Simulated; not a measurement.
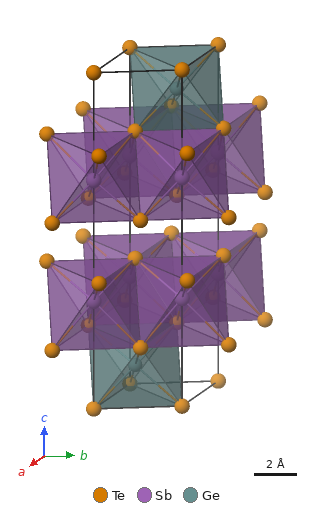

This is the input geometry for a relaxation of solid Ge2Sb2Te5 (set up in P-3m1). A polyhedral model of the cell of the calculation, seen slightly off an axis.

The run lets cell and atoms move.

Method: Kohn-Sham DFT of a periodic cell, PBE, built-in PAW.

The input:
```yaml
crystal:
  lattice:
    - [4.2940644248, 0.0, 0.0]
    - [-2.1470322124, 3.7187688774, 0.0]
    - [0.0, 0.0, 17.101346]
  atoms:
    - { symbol: Te, position: [0.6666666667, 0.3333333333, 0.419892] }
    - { symbol: Te, position: [0.3333333333, 0.6666666667, 0.580108] }
    - { symbol: Te, position: [0.3333333333, 0.6666666667, 0.201542] }
    - { symbol: Te, position: [0.6666666667, 0.3333333333, 0.798458] }
    - { symbol: Te, position: [0.0, 0.0, 0.0] }
    - { symbol: Sb, position: [0.0, 0.0, 0.320068] }
    - { symbol: Sb, position: [0.0, 0.0, 0.679932] }
    - { symbol: Ge, position: [0.6666666667, 0.3333333333, 0.102895] }
    - { symbol: Ge, position: [0.3333333333, 0.6666666667, 0.897105] }
hamiltonian:
  xc: pbe
  pseudopotentials: { kind: paw }
kpoints:
  mp_grid: { grid: [5, 5, 2] }
scf:
  occupations: { method: fermi_dirac, width: 0.05 }
output:
  forces: true
  stress: true
  eigenvalues: true
relax:
  f_tol: 0.01
  max_steps: 40
  cell: { stress_tol: 0.05 }
```

Command:
```bash
dft run input.yaml --threads 4 --pin off --max-ram 11264MiB --backend cpu --events-out ev --progress --plain --runs-dir out
```

Q: Predict the outcome.

A: Over 6 accepted moves (7 points after the start) the energy falls by 6.7 meV per atom. The largest force component goes from 0.12 to 0.0035 eV/Å. Pressure: 0.30 GPa at the start and 0.01 GPa at the end. The SCF was repeated once at an unchanged geometry on a basis and grid sized afresh for the cell, which shifted the energy by 0.2 meV per atom at most. The largest moves relative to the cell, 0.36 Å, are those of Te atoms. By element the largest moves are Te 0.36 Å, Sb 0.27 Å, Ge 0.10 Å. The drawn cell changes as follows: a = b 4.294 → 4.287 Å (−0.2 %), c 17.101 → 17.945 Å (+4.9 %); the volume changes by +4.6 %. Among the contacts that change: Sb–Te 3.202 → 3.218 Å, Ge–Te 2.999 → 2.984 Å, Ge–Te 3.040 → 3.031 Å, Sb–Te 3.010 → 3.001 Å. The space group stays P-3m1 (No. 164). Cost: 37 s on 4 threads of Arm Neoverse V1, with other jobs on the host, peak memory 0.94 GiB.

After the run, drawn alike:

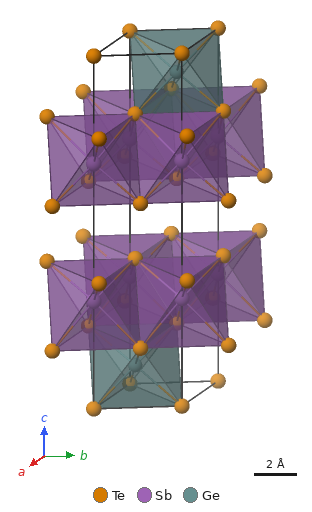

Limits of the set-up: layers or molecules are held without a dispersion correction, so any spacing between them is unreliable.
